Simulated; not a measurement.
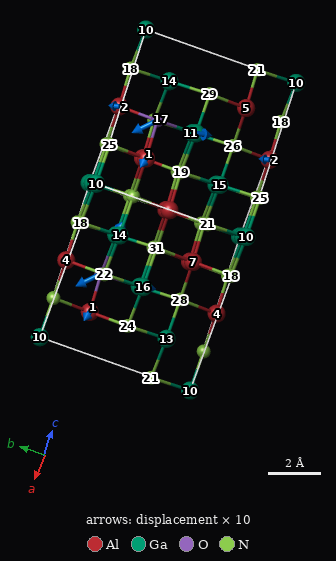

This is a relaxation of a defect cell of composition Al$_{8}$Ga$_{8}$N$_{15}$O. The starting structure is drawn; blue arrows show the displacements, magnified 10 times.

The picture is a ball-and-stick view of the cell of the calculation, seen from a free direction.

Case: O on a N site (g), charge +0, atoms relaxed at the host's cell.

Level of theory: DFT PBE, scalar-relativistic, plane waves, PAW. Set-up: plane-wave cutoff 420 eV; k-point mesh 2 × 2 × 2; occupations gaussian; smearing width 0.01 eV; mesh shifted by (0.5, 0.5, 0.5); collinear spin; atoms relaxed in a fixed cell; force threshold 0.025 eV/Å; at most 45 steps.

Which element moves most?

Answer. Oxygen: up to 0.11 Å, against 0.08 Å for gallium.

What happened in the run?

Answer. The O atom moves most: 0.11 Å along [1 1 0]. Largest moves by element: O 0.11 Å, Ga 0.08 Å, Al 0.05 Å, N 0.02 Å. The cell stays as it was. Near-neighbour distances that change, for instance: Ga–O 1.968 → 2.112 Å, Ga–N 1.968 → 1.951 Å, Al–N 1.908 → 1.894 Å, Al–O 1.908 → 1.894 Å. Bond angles that change, for instance: Ga–O–Ga 107.2° → 101.6°, O–Ga–N 107.2° → 102.1°, Al–O–Al 112.3° → 117.1°. After 4 geometry steps the energy has fallen by 0.227 eV per cell of the calculation. The largest force component goes from 1.3 to 0.0092 eV/Å. Cost: 2.5 min on 4 threads of Arm Neoverse N1, on a shared host, peak memory 1.3 GiB.

Limits of the set-up: the k-point mesh may be coarse for a cell with partly filled bands; the periodic images lie only 7.8 Å apart, so the values are limited by the cell's size.
